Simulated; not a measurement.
Run report: Mo₂C, geometry relaxation (part 2 of 3)

Mo₂C (slab, 18 atoms in the cell); DFT PBE, scalar-relativistic, plane waves, PAW, no spin polarisation; cutoff 420 eV, 12×7×1 k-mesh, Gaussian smearing of 0.1 eV. The structure derives from a Materials Project entry.

Geometry of the input (Å; fractional positions):
```
3.0593  0.0000  0.0000
-1.5297  5.3598  0.0000
0.0000  0.0000  26.8991
Mo 0.7981  0.5961  0.2788
C  0.4333  0.8665  0.2860
Mo 0.0685  0.1369  0.2931
Mo 0.4202  0.8405  0.3644
C  0.0554  0.1109  0.3716
Mo 0.6906  0.3813  0.3787
Mo 0.0424  0.0848  0.4501
C  0.6776  0.3552  0.4572
Mo 0.3128  0.6256  0.4643
Mo 0.6646  0.3292  0.5357
C  0.2998  0.5996  0.5428
Mo 0.9350  0.8700  0.5499
Mo 0.2868  0.5735  0.6213
C  0.9220  0.8439  0.6284
Mo 0.5572  0.1143  0.6356
Mo 0.9089  0.8179  0.7069
C  0.5441  0.0883  0.7140
Mo 0.1793  0.3587  0.7212
```

The program's output, continued
```
SCF iter   1: F=—  HF=-60975.401646 eV  |F-HF|=—  |Δ(HF+E_count)|=         —  Δρ=2.13e-3  dr2=5.74e-2  ethr=1.40e-4  p=-0.000 e·Å  D=-2.88e-7 V/Å  ΔV_dip=0.00 eV  dr2_dipole=2.71e-11  V_vac-E_F(+/−)=4.59/4.59 eV  ⟨swp⟩=2.0  Hψ=8542  notcnv=0  defer=458
efield: sawtooth ramp at fractional position 0.9500 (handed on by an earlier solve), width 0.1000; the density the first Hamiltonian is built on has a dipole p = -0.000 e·Å; the dipole correction subtracts the counter field D = -2.88e-7 V/Å, which shifts the + side's vacuum level by +0.00 eV against the − side's; the planar-averaged density in the ramp window peaks in size at 4.5e-6 e/Å³
preconditioner: auto → LDOS  [metal: Δε(μ)=0.013 eV  Ē_g=5.820 eV  σ=0.100 eV  W_gap=0.07  n_scr=96 (ndim 8)  ℏωp=17.3 eV  f_vac=0.443  D(μ)=9.42/eV (n_scr^D=42)  β→1.0]
SCF iter   2: F=—  HF=-60975.399314 eV  |F-HF|=—  |Δ(HF+E_count)|=   2.33e-3  Δρ=1.27e-3  dr2=1.55e-2  ethr=2.99e-5  p=0.000 e·Å  D=2.81e-6 V/Å  ΔV_dip=-0.00 eV  dr2_dipole=1.33e-8  V_vac-E_F(+/−)=4.57/4.57 eV  ⟨swp⟩=2.0  Hψ=7808  notcnv=0  defer=454
SCF iter   3: F=—  HF=-60975.396708 eV  |F-HF|=—  |Δ(HF+E_count)|=   2.61e-3  Δρ=3.90e-4  dr2=1.58e-3  ethr=8.08e-6  p=-0.000 e·Å  D=-1.31e-6 V/Å  ΔV_dip=0.00 eV  dr2_dipole=5.37e-10  V_vac-E_F(+/−)=4.58/4.58 eV  ⟨swp⟩=3.2  Hψ=9219  notcnv=0  defer=454
SCF iter   4: F=—  HF=-60975.396426 eV  |F-HF|=—  |Δ(HF+E_count)|=   2.83e-4  Δρ=7.34e-5  dr2=3.83e-5  ethr=8.22e-7  p=-0.000 e·Å  D=-2.03e-8 V/Å  ΔV_dip=0.00 eV  dr2_dipole=5.60e-11  V_vac-E_F(+/−)=4.58/4.58 eV  ⟨swp⟩=2.4  Hψ=7583  notcnv=0  defer=454
SCF iter   5: F=—  HF=-60975.396331 eV  |F-HF|=—  |Δ(HF+E_count)|=   9.42e-5  Δρ=2.29e-5  dr2=2.46e-6  ethr=1.99e-8  p=-0.000 e·Å  D=-2.51e-7 V/Å  ΔV_dip=0.00 eV  dr2_dipole=7.98e-11  V_vac-E_F(+/−)=4.58/4.58 eV  ⟨swp⟩=3.0  Hψ=8784  notcnv=0  defer=454
SCF iter   6: F=-60975.396333 eV  HF=-60975.396333 eV  |F-HF|=4.03e-7  |Δ(HF+E_count)|=   1.66e-6  Δρ=9.18e-6  dr2=4.37e-7  ethr=7.96e-10  p=-0.000 e·Å  D=-2.21e-7 V/Å  ΔV_dip=0.00 eV  dr2_dipole=1.39e-11  V_vac-E_F(+/−)=4.58/4.58 eV  ⟨swp⟩=19.6  Hψ=49480  notcnv=0
SCF 5 converged in 6 iterations: F = -60975.396333 eV  dr2 = 4.37e-7
relax step   5: F+E_penalty+E_count = -60975.39633341 eV  Δ(F+E_penalty+E_count) = -1.800e-3 eV  max|allowed force component| = 1.747e-1 eV/Å  Δτ_max = 0.0184 Å  (6 SCF iters, dr2 threshold 1.53e-6 eV, accepted)
SCF iter   1: F=—  HF=-60975.401502 eV  |F-HF|=—  |Δ(HF+E_count)|=         —  Δρ=1.31e-3  dr2=1.07e-2  ethr=1.25e-4  p=-0.000 e·Å  D=-2.21e-7 V/Å  ΔV_dip=0.00 eV  dr2_dipole=3.16e-10  V_vac-E_F(+/−)=4.58/4.58 eV  ⟨swp⟩=2.0  Hψ=8045  notcnv=0  defer=275
efield: sawtooth ramp at fractional position 0.9500 (handed on by an earlier solve), width 0.1000; the density the first Hamiltonian is built on has a dipole p = -0.000 e·Å; the dipole correction subtracts the counter field D = -2.21e-7 V/Å, which shifts the + side's vacuum level by +0.00 eV against the − side's; the planar-averaged density in the ramp window peaks in size at 4.3e-6 e/Å³
preconditioner: auto → LDOS  [metal: Δε(μ)=0.000 eV  Ē_g=5.819 eV  σ=0.100 eV  W_gap=0.00  n_scr=96 (ndim 8)  ℏωp=17.3 eV  f_vac=0.444  D(μ)=9.53/eV (n_scr^D=42)  β→1.0]
SCF iter   2: F=—  HF=-60975.400088 eV  |F-HF|=—  |Δ(HF+E_count)|=   1.41e-3  Δρ=7.68e-4  dr2=5.40e-3  ethr=5.55e-6  p=-0.000 e·Å  D=-1.81e-6 V/Å  ΔV_dip=0.00 eV  dr2_dipole=5.08e-9  V_vac-E_F(+/−)=4.59/4.59 eV  ⟨swp⟩=2.4  Hψ=9180  notcnv=0  defer=297
SCF iter   3: F=—  HF=-60975.399088 eV  |F-HF|=—  |Δ(HF+E_count)|=   9.99e-4  Δρ=1.31e-4  dr2=1.75e-4  ethr=2.81e-6  p=0.000 e·Å  D=5.69e-7 V/Å  ΔV_dip=-0.00 eV  dr2_dipole=2.63e-13  V_vac-E_F(+/−)=4.58/4.58 eV  ⟨swp⟩=2.2  Hψ=7144  notcnv=0  defer=297
SCF iter   4: F=-60975.399064 eV  HF=-60975.399075 eV  |F-HF|=1.15e-5  |Δ(HF+E_count)|=   1.34e-5  Δρ=4.36e-5  dr2=1.55e-5  ethr=1.03e-8  p=-0.000 e·Å  D=-1.22e-7 V/Å  ΔV_dip=0.00 eV  dr2_dipole=2.24e-11  V_vac-E_F(+/−)=4.58/4.58 eV  ⟨swp⟩=18.1  Hψ=56274  notcnv=0
SCF 6 converged in 4 iterations: F = -60975.399064 eV  dr2 = 1.55e-5
relax step   6: F+E_penalty+E_count = -60975.39906356 eV  Δ(F+E_penalty+E_count) = -2.730e-3 eV  max|allowed force component| = 3.671e-2 eV/Å  Δτ_max = 0.0172 Å  (4 SCF iters, dr2 threshold 1.98e-5 eV, accepted)
SCF iter   1: F=—  HF=-60975.399759 eV  |F-HF|=—  |Δ(HF+E_count)|=         —  Δρ=4.48e-4  dr2=1.13e-3  ethr=7.59e-6  p=-0.000 e·Å  D=-1.22e-7 V/Å  ΔV_dip=0.00 eV  dr2_dipole=4.12e-10  V_vac-E_F(+/−)=4.58/4.58 eV  ⟨swp⟩=2.0  Hψ=8044  notcnv=0
efield: sawtooth ramp at fractional position 0.9500 (handed on by an earlier solve), width 0.1000; the density the first Hamiltonian is built on has a dipole p = -0.000 e·Å; the dipole correction subtracts the counter field D = -1.22e-7 V/Å, which shifts the + side's vacuum level by +0.00 eV against the − side's; the planar-averaged density in the ramp window peaks in size at 4.5e-6 e/Å³
preconditioner: auto → LDOS  [metal: Δε(μ)=0.011 eV  Ē_g=5.817 eV  σ=0.100 eV  W_gap=0.06  n_scr=96 (ndim 8)  ℏωp=17.3 eV  f_vac=0.443  D(μ)=9.49/eV (n_scr^D=42)  β→1.0]
SCF iter   2: F=—  HF=-60975.399655 eV  |F-HF|=—  |Δ(HF+E_count)|=   1.04e-4  Δρ=2.70e-4  dr2=6.49e-4  ethr=5.89e-7  p=0.000 e·Å  D=1.94e-6 V/Å  ΔV_dip=-0.00 eV  dr2_dipole=7.51e-9  V_vac-E_F(+/−)=4.58/4.58 eV  ⟨swp⟩=3.2  Hψ=9683  notcnv=0
SCF iter   3: F=—  HF=-60975.399537 eV  |F-HF|=—  |Δ(HF+E_count)|=   1.19e-4  Δρ=5.62e-5  dr2=2.90e-5  ethr=3.38e-7  p=-0.000 e·Å  D=-1.20e-6 V/Å  ΔV_dip=0.00 eV  dr2_dipole=1.01e-9  V_vac-E_F(+/−)=4.58/4.58 eV  ⟨swp⟩=2.1  Hψ=7223  notcnv=0
SCF iter   4: F=—  HF=-60975.399450 eV  |F-HF|=—  |Δ(HF+E_count)|=   8.67e-5  Δρ=1.51e-5  dr2=1.47e-6  ethr=1.51e-8  p=0.000 e·Å  D=3.01e-7 V/Å  ΔV_dip=-0.00 eV  dr2_dipole=4.51e-11  V_vac-E_F(+/−)=4.58/4.58 eV  ⟨swp⟩=3.0  Hψ=8101  notcnv=0
SCF iter   5: F=-60975.399450 eV  HF=-60975.399450 eV  |F-HF|=6.00e-8  |Δ(HF+E_count)|=   1.14e-7  Δρ=4.00e-6  dr2=7.80e-8  ethr=5.21e-11  p=-0.000 e·Å  D=-6.95e-8 V/Å  ΔV_dip=0.00 eV  dr2_dipole=9.72e-12  V_vac-E_F(+/−)=4.58/4.58 eV  ⟨swp⟩=15.0  Hψ=48067  notcnv=0
SCF 7 converged in 5 iterations: F = -60975.399450 eV  dr2 = 7.80e-8
relax step   7: F+E_penalty+E_count = -60975.39944984 eV  Δ(F+E_penalty+E_count) = -3.863e-4 eV  max|allowed force component| = 7.676e-3 eV/Å  Δτ_max = 0.0058 Å  (5 SCF iters, accepted)
```

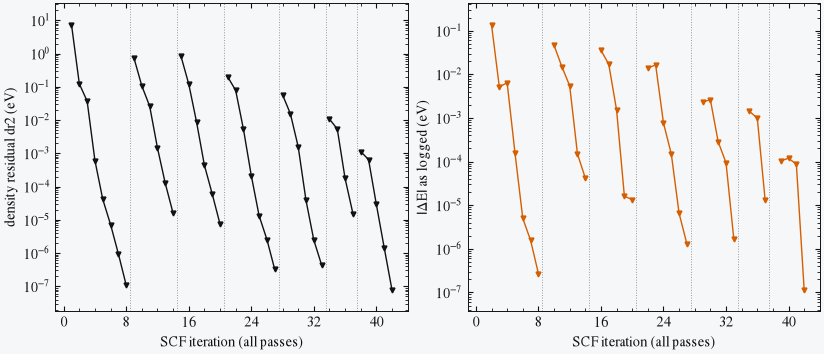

Fig. 1: Convergence of the self-consistent field: density residual dr2 and size of the energy change against the SCF iteration. The dotted lines part the SCF passes of the relaxation: geometry steps, rejected trials and re-solves on a re-selected basis. The 7 passes take 4 to 8 iterations each, 42 in all.

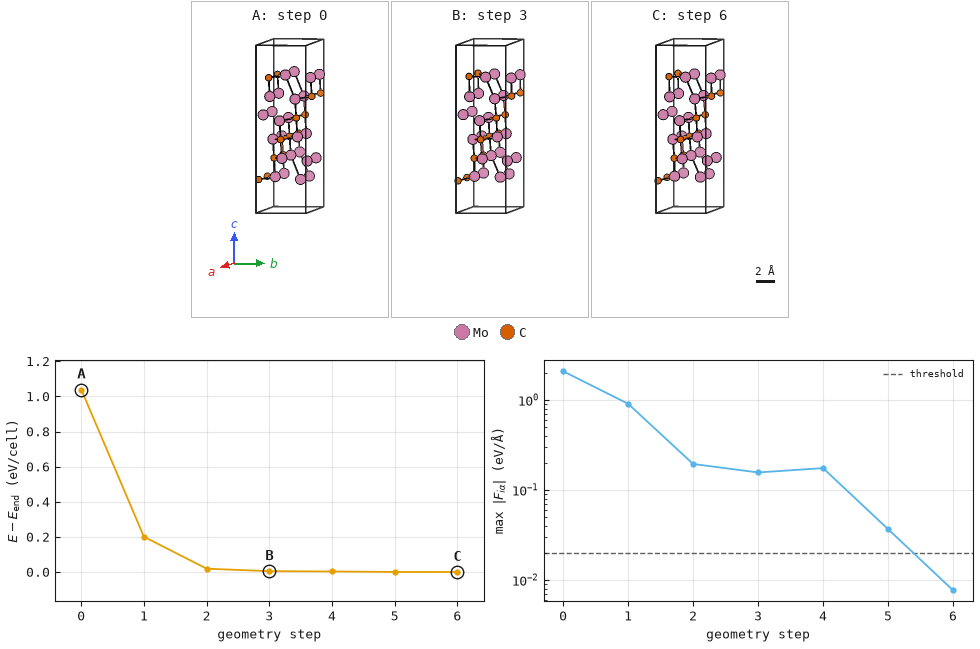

Fig. 2: Frames of the relaxation (ball-and-stick view of the 2 × 1 repeat of the cell, with the vacuum cut short (origin shifted), seen slightly off an axis) above the curves, on which the letters mark them (the first geometry is step 0 here and step 1 in the log).

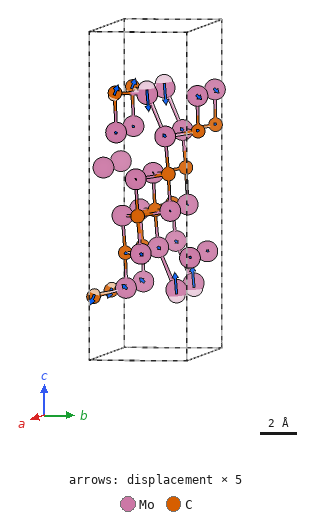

Fig. 3: Start (faint) and end (solid) with the displacements as blue arrows, magnified 5 times (ball-and-stick view of the 2 × 1 repeat of the cell, with the vacuum cut short (origin shifted), seen slightly off an axis). The largest moves, 0.26 Å, are those of Mo1 and Mo18. By element the largest moves are Mo 0.26 Å, C 0.14 Å. The cell doesn't change. Among the contacts that change: Mo13–Mo18 2.923 → 2.622 Å, C2–Mo4 2.116 → 2.275 Å, C14–Mo16 2.116 → 2.024 Å, C11–Mo13 2.116 → 2.162 Å. Among the angles that change: Mo16–C17–Mo18 180.0° → 164.3°, Mo13–Mo18–C17 100.7° → 111.5°, Mo15–C17–Mo18 92.6° → 83.4°. After 6 geometry steps the energy has fallen by 1.039 eV per cell of the calculation. Largest force component: 2.1 eV/Å at the start, 0.0077 eV/Å at the end. (Atoms are counted from 1 in the order of the input.)

```
WARN: The output density's exchange-correlation potential varies sharply where the density is thin. Do not read a vacuum level from v_tot or v_xc, or from such a field of the output density. On a cell that repeats whose density bears no net charge and no dipole along the vacuum's axis use v_es (v_loc + v_h of the components); under efield.dipole_correction with no amplitude use v_es + v_field, which holds any external_charges[].barrier, or the levels of the report's work_function block, which leave it out; under a non-zero efield.amplitude the vacuum is tilted and has no level; on a cell that repeats and bears such a dipole with no correction it is tilted too, and efield.dipole_correction with no amplitude gives each side of its ramp a level where efield: is served; in a cell that repeats whose density bears a net charge (total_charge, or a fill off its count) it is curved and has none; of a slab under crystal.periodic whose density bears no net charge use v_es, which has a level on each side, short of where the two are joined; of another it falls or rises all the way out and has none; of a slab beside external_charges read slab_vacuum_level instead, which it has where they leave it neutral. The grid or the basis barely resolves most such structure, and the values can differ between equally converged runs; as a rule a tighter scf.convergence.dr2_threshold does not remove it. Where the density itself ripples (under the LDA too) a higher basis.ecutwfc lessens it. The files hold the spikes' plane waves up to the density's cutoff. Files: v_tot_of_output_density and the like, and their columns of v_z.tsv (output.write_potential); v_xc_of_output_density and the like, and their columns of v_comp_z.tsv (output.write_potential_components). Measured: with its Gaussian average of σ = 0.25 Å subtracted twice, the exchange-correlation potential is over 0.1 eV at 192 of the grid points where the equally averaged density (valence and model cores) is under 1e-3 e/Å³, and 0.212 eV at the most among them, at an averaged density of 4.2e-8 e/Å³. The input density's (outcome.potential() and, of a run that writes arrays, v_tot and v_xc) is over 0.1 eV, so measured, at 202 points of its own thin density, 0.144 eV at the most. See output.write_potential in the manual, Limitations
SCF converged after 5 iterations
Free energy (F): -60975.399450 eV
Harris-Foulkes:  -60975.399450 eV  (|F-HF|=6.00e-8)
Internal energy: -60975.351929 eV  (E = F + TS)
E sigma→0 (E₀):  -60975.375689 eV
Entropy (-TS):   -0.047521 eV (-2.640 meV/atom)
Fermi energy:    7.836653 eV
Dipole field:    D = 0.000003 V/Å  (p = 0.000007 e·Å, saw-weighted, corrected)
Work function:   Φ+ = 4.5839 eV   Φ− = 4.5840 eV
Levels:          The Fermi level and band energies are counted from a zero that moves with the ramp; work functions are not
--- Per-component energies (eV) ---
  E_band       = -2942.901360
  E_kinetic    = 5813.512894
  E_local      = -236182.119002  (includes V_loc(G=0)·N_el)
  E_nonlocal   = 1867.513527
  E_hartree    = 115210.047065
  E_xc         = -2488.435167
  E_vxc        = -3103.179304  (∫ρ·V_xc dr)
  E_paw        = -39004.558937  (= ΣΔE_a)
  E_vpaw       = -1758.749238  (= ΣTr[D̂ρ^β])
  E_aug_tail   = 0.000438  (compensation charges beyond the density's cutoff)
  E_efield     = 0.000000  (sawtooth field / dipole correction)
  E_vefield    = 0.000000  (∫n·V_field dr)
  E_ewald      = 93808.687254
  E_smearing   = -0.047521  (= −TS)
  E_closure    = -0.000000  (closes the sum)
  Σ components = -60975.399450   (vs F -60975.399450, Δ=0.00e0)
--- Forces (eV/Å), atoms counted from 1 ---
  atom   1  Mo     0.00289391    -0.00767656     0.00375335
  atom   2  C      0.00097908     0.00123748     0.00138487
  atom   3  Mo    -0.00367075     0.00144064     0.00021255
  atom   4  Mo     0.00097328     0.00717871    -0.00625872
  atom   5  C     -0.00014188    -0.00013920    -0.00609495
  atom   6  Mo    -0.00115377     0.00378267     0.00608790
  atom   7  Mo     0.00008797     0.00461972     0.00351020
  atom   8  C     -0.00003584    -0.00465156    -0.00139942
  atom   9  Mo    -0.00054920    -0.00199220    -0.00227572
  atom  10  Mo     0.00054961     0.00198189     0.00226767
  atom  11  C      0.00004636     0.00465332     0.00138708
  atom  12  Mo    -0.00008626    -0.00461103    -0.00349520
  atom  13  Mo     0.00114962    -0.00374806    -0.00607838
  atom  14  C      0.00012395     0.00013954     0.00608542
  atom  15  Mo    -0.00097665    -0.00718541     0.00624092
  atom  16  Mo     0.00367743    -0.00141956    -0.00019890
  atom  17  C     -0.00097038    -0.00122523    -0.00139160
  atom  18  Mo    -0.00289550     0.00761144    -0.00373889
  max |Σ_I F_I| component: 3.41e-6 eV/Å
--- Band table (eV; the first three rows and the last of 43) ---
  k-point 0: bands = ["-53.6950", "-53.6486", "-53.5871", "-53.5773", "-53.5765", "-53.5538", "-53.4587", "-53.4586", "-53.3960", "-53.3958", "-53.1606", "-53.1606", "-28.2101", "-28.1651", "-28.1399", "-28.1285", "-28.0769", "-27.9596", "-27.8664", "-27.8530", "-27.7810", "-27.6833", "-27.6388", "-27.6298", "-27.6120", "-27.6032", "-27.5788", "-27.5680", "-27.5311", "-27.5287", "-27.5209", "-27.4829", "-27.4775", "-27.4577", "-27.4369", "-27.3911", "-27.3457", "-27.3229", "-27.2841", "-27.2727", "-27.2727", "-27.2587", "-27.1012", "-27.0924", "-27.0796", "-27.0796", "-26.9839", "-26.9820", "-4.9932", "-4.7031", "-4.3886", "-4.1815", "-3.4104", "-3.4089", "0.8845", "0.9475", "1.3090", "1.3446", "1.9779", "2.0071", "2.3445", "2.4256", "2.6683", "2.8591", "3.0069", "3.0894", "3.1308", "3.1565", "3.4919", "3.5318", "4.0648", "4.0672", "4.4171", "4.7050", "4.8112", "4.9450", "5.2049", "5.2875", "5.3566", "5.5030", "5.5238", "5.7140", "5.8375", "6.0366", "6.1492", "6.4102", "6.4497", "6.5008", "6.6119", "6.6127", "6.7237", "6.7853", "6.8587", "6.9628", "6.9830", "7.0739", "7.1563", "7.3247", "7.4320", "7.4457", "7.4935", "7.6914", "8.0237", "8.2702", "8.2737", "8.5928", "8.7007", "8.7640", "8.7984", "9.1526", "9.2828", "9.4377", "9.5086", "9.5359", "9.7727", "9.8139"]
  k-point 1: bands = ["-53.6902", "-53.6454", "-53.5873", "-53.5830", "-53.5762", "-53.5517", "-53.4607", "-53.4606", "-53.3955", "-53.3954", "-53.1614", "-53.1614", "-28.1863", "-28.1573", "-28.1180", "-28.0895", "-28.0560", "-27.9511", "-27.8589", "-27.8301", "-27.7811", "-27.7078", "-27.6650", "-27.6352", "-27.6125", "-27.6116", "-27.5696", "-27.5534", "-27.5388", "-27.5271", "-27.5145", "-27.4928", "-27.4802", "-27.4524", "-27.4334", "-27.4118", "-27.3625", "-27.3583", "-27.2810", "-27.2751", "-27.2751", "-27.2604", "-27.1012", "-27.0965", "-27.0773", "-27.0773", "-27.0069", "-27.0038", "-4.9412", "-4.6654", "-4.3625", "-4.1593", "-3.3757", "-3.3742", "0.8405", "0.9264", "1.2407", "1.3096", "1.8943", "2.0270", "2.3101", "2.4670", "2.6643", "2.8287", "2.9304", "2.9933", "3.0231", "3.0838", "3.5041", "3.5729", "3.9542", "3.9572", "4.2001", "4.4829", "4.7564", "4.9710", "5.0705", "5.2312", "5.3600", "5.5350", "5.5669", "5.6985", "5.8803", "5.9695", "6.1922", "6.2982", "6.3665", "6.3943", "6.5513", "6.6024", "6.7312", "6.9164", "6.9339", "6.9550", "7.1613", "7.2450", "7.3270", "7.3540", "7.6029", "7.6501", "7.7838", "7.8927", "8.2208", "8.4539", "8.5004", "8.8070", "8.8422", "8.8748", "8.9836", "9.2046", "9.2638", "9.4468", "9.5612", "9.6287", "9.6361", "9.7631"]
```

Timing: the PBE relaxation behind this (18 atoms in its input) took 7.9 min (wall time) on 2 threads of AMD EPYC 9R45 (Zen 5), with a peak memory of 1.9 GiB. Command: `dft run input.yaml --threads 2 --pin off --max-ram 5120MiB --backend cpu --events-out ev --progress --plain --runs-dir out`. The host was shared with other jobs. The program was a development build.
